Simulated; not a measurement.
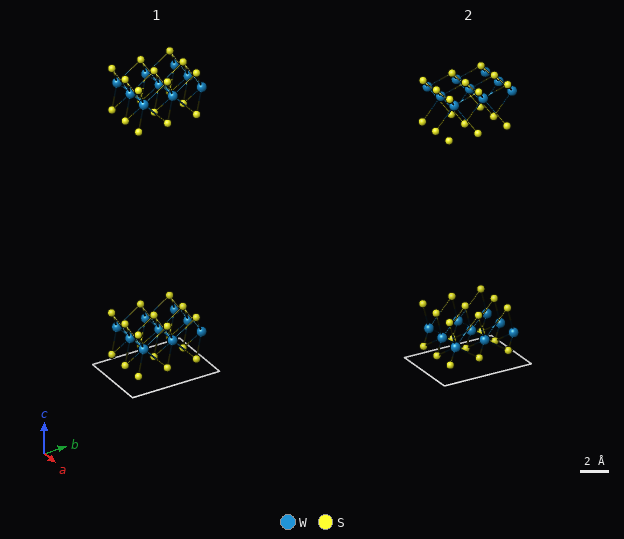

Two geometries of a crystal of WS₂ (set up in P1), drawn at one scale. One is the start of a relaxation, the other its converged end. A ball-and-stick model of the 3 × 3 repeat of the cell, outlined in the plane, without the vacuum, seen slightly off an axis.

The calculation used an electronic-structure code, DFT PBEsol, scalar-relativistic, plane waves, PAW. Settings: plane-wave cutoff 420 eV; k-point mesh 12 × 12 × 1; occupations gaussian; smearing width 0.05 eV; no spin polarisation; cell and atoms relaxed; force threshold 0.01 eV/Å; at most 80 steps.

**Which geometry has the lower energy?**

Structure 1 is the relaxed one. Case: a zone-boundary wave of random shape, sigma 0.15 Å; relaxed back. An S atom moves most relative to the structure's centre: 0.80 Å at 46° to the normal (+c side). Largest moves by element: S 0.80 Å, W 0.42 Å. In the plane the drawn cell goes a 9.437 → 9.438 Å (0.0 %), b 9.437 → 9.437 Å (0.0 %). Some distances before and after: S–W 3.303 → 2.399 Å, S–W 1.526 → 2.399 Å, S–W 3.051 → 2.399 Å, S–W 1.803 → 2.399 Å. New near contacts form, among them: S–W (3.05 → 2.40 Å), S–W (3.30 → 2.40 Å). Among the angles between lasting bonds that change: S–W–S 107.6° → 135.5°, S–W–S 109.5° → 81.9°, W–S–W 109.5° → 81.9°. The space group stays P1 (No. 1). After 7 accepted moves (8 points after the start) the energy has fallen by 4169 meV per atom. Largest force component: 51 eV/Å at the start, 0.0013 eV/Å at the end. At 1 point the geometry stayed and the basis and grid were re-selected for the new cell (energy shift of 0.2 meV per atom at most each time). The run took 3.7 min on 2 threads of Intel(R) Xeon(R) Platinum 8488C (Sapphire Rapids) (shared host), peak memory 0.98 GiB.

Limits of the set-up: without a dispersion correction the spacing of layers or molecules that only dispersion holds together is unreliable.
